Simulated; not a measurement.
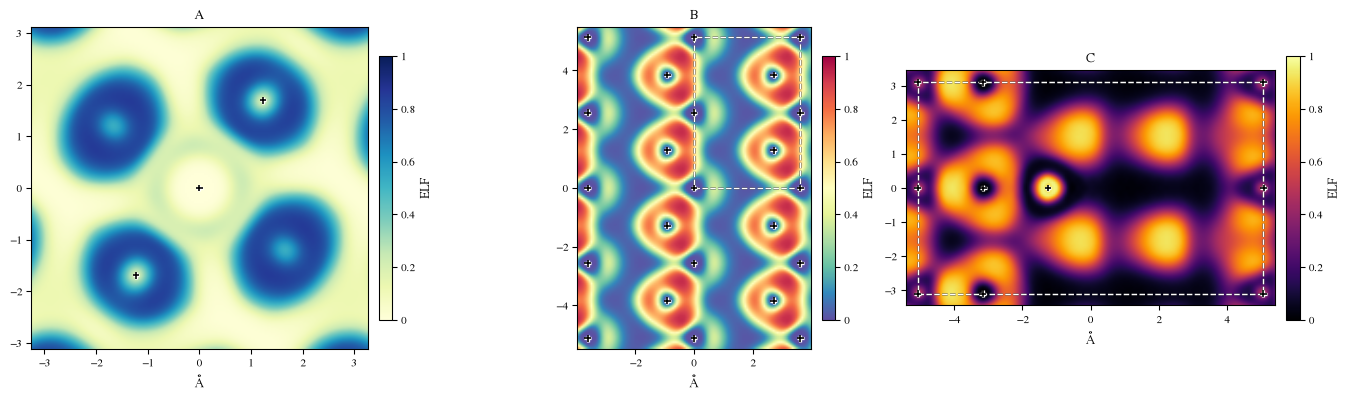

The electron localisation function of 3 systems, each on a plane through atoms (crosses mark nuclei in the plane).

Level of theory: DFT PBE, scalar-relativistic, plane waves, PAW.

System 1: SnO2, the (111) plane of the conventional cell. Space group P4₂/mnm; a structure from a database of computed crystals, not necessarily the ambient phase.

System 2: LiSi16C16 (cell charge +1, with a compensating background) (cell with a defect), the (11̄0) plane of the calculation cell. 

```
Si C Li
1.0
     3.09412   -5.35917    0.00000
    -6.18824    0.00000    0.00000
     0.00000    0.00000  -10.12934
Si C Li
16 16 1
Cartesian
  -0.0066 -1.7887 -0.6333
  1.4959 -4.4939 -0.6839
  -3.1008 -1.7371 -0.6839
  -1.5091 -4.4940 -0.6839
  -1.5550 -0.8949 -5.6700
  -0.0068 -3.5764 -5.6700
  -4.6468 -0.8948 -5.6701
  -3.1009 -3.5751 -5.6720
  -1.5503 -2.6799 -3.1655
  -3.1008 -0.0023 -3.1863
  1.5368 -2.6799 -3.1654
  -0.0068 -0.0064 -3.1654
  -1.5104 -2.6569 -8.1663
  -3.1007 -0.0023 -8.2155
  1.4971 -2.6569 -8.1663
  -0.0067 -0.0524 -8.1663
  -0.0068 -1.7887 -2.5286
  1.5359 -4.4708 -2.5549
  -3.1009 -1.7835 -2.5549
  -1.5493 -4.4709 -2.5549
  -1.5603 -0.8917 -7.5779
  -0.0067 -3.5827 -7.5779
  -4.6413 -0.8917 -7.5780
  -3.1008 -3.5751 -7.5879
  -0.0068 -0.0026 -5.0587
  1.5400 -2.6818 -5.0587
  -3.1009 -0.0023 -5.0665
  -1.5536 -2.6818 -5.0587
  -0.0066 -0.0044 -10.1193
  1.5386 -2.6808 -10.1194
  -3.1007 -0.0022 -10.1211
  -1.5519 -2.6808 -10.1193
  -3.1008 -3.5751 -9.4902
```

System 3: BN, the (101) plane of the conventional cell. Space group F-43m; a structure from a database of computed crystals, not necessarily the ambient phase.

```
B N
1.0
     3.62470    0.00000    0.00000
     0.00000    0.00000   -3.62470
     0.00000    3.62470    0.00000
B N
4 4
Direct
  0.50000 0.50000 0.00000
  0.00000 0.50000 0.50000
  0.00000 0.00000 0.00000
  0.50000 0.00000 0.50000
  0.75000 0.75000 0.25000
  0.25000 0.75000 0.75000
  0.25000 0.25000 0.25000
  0.75000 0.25000 0.75000
```

Question: Which map belongs to which system?

Answer: Panel A is system 1, SnO2: the plane holds Sn and O. Sn–O (2.09 Å): the ELF peaks at about 0.80 in the valence shell of O, 0.6 Å from its nucleus, and is about 0.25 at the midpoint; no localised pair shows between them. Panel B is system 3, BN: the plane holds B and N. B–N (1.57 Å): the ELF peaks at about 0.95 between the atoms, as expected for a polar covalent bond. Panel C is system 2, LiSi16C16: the plane holds Si, C and Li. Li–C (1.90 Å): the ELF peaks at about 0.70 in the valence shell of C, 0.7 Å from its nucleus, and is about 0.50 at the midpoint.

Wall times: PBE single point (2 atoms), 0.7 s on one thread of virtual AMD Turin (Zen 5); PBE relaxation (33 atoms), 25 s on 4 threads of Arm Neoverse V1; PBE cell relaxation (6 atoms), 42 s on one thread of Intel Xeon 6975P-C (Granite Rapids). Launch command of the longest: `dft run input.yaml --threads 1 --pin off --max-ram 2560MiB --backend cpu --events-out ev --progress --plain --runs-dir out`. This isn't a like-for-like benchmark. The hosts were shared with other jobs. The program was a development build.
